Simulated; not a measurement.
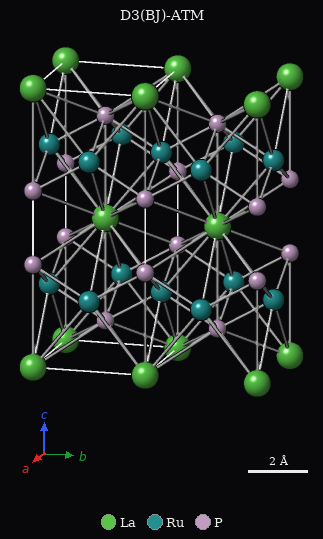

Solid LaP$_{2}$Ru$_{2}$ (set up in I4/mmm), relaxed (cell and atoms) with several dispersion corrections. The picture shows the result with D3(BJ)-ATM. A ball-and-stick model of the conventional cell (2 times the calculation's cell), repeated 1 × 2 × 1 with one cell outlined, seen slightly off an axis. Lengths and directions refer to the drawn axes.

Computed with an electronic-structure code: PBEsol, built-in PAW. Settings: plane-wave cutoff 420 eV; k-point mesh 9 × 9 × 9; occupations fermi-dirac; smearing width 0.05 eV; no spin polarisation; cell and atoms relaxed; force threshold 0.01 eV/Å.

```tsv
dispersion correction	volume (Å³/atom)	a (Å)	c (Å)
D3(BJ)-ATM	16.093	4.026	9.927
D4	16.619	4.011	10.333
none	?	?	?
D3(BJ)	15.959	4.022	9.866
```

Fill in the missing row.

Answer. With none the volume is the largest of the series, above D4 (16.619). The calculation gives 17.071 Å³/atom (a = 4.013 Å, c = 10.598 Å). In order of volume: D3(BJ) < D3(BJ)-ATM < D4 < none; the spread is 7.0 %.

Each member starts from this one structure; whether another phase lies lower wasn't checked.

Cost: 4 timed runs behind this (inputs of 5 atoms) took 77 s to 1.9 min of wall time each, on one thread of Intel Xeon at 2.3 GHz. Of these: PBEsol+D4 cell relaxation, 77 s; PBEsol cell relaxation, 87 s; PBEsol+D3(BJ) cell relaxation, 97 s. Each time covers all that its run computed. The hosts were shared with other jobs. The program was a development build.
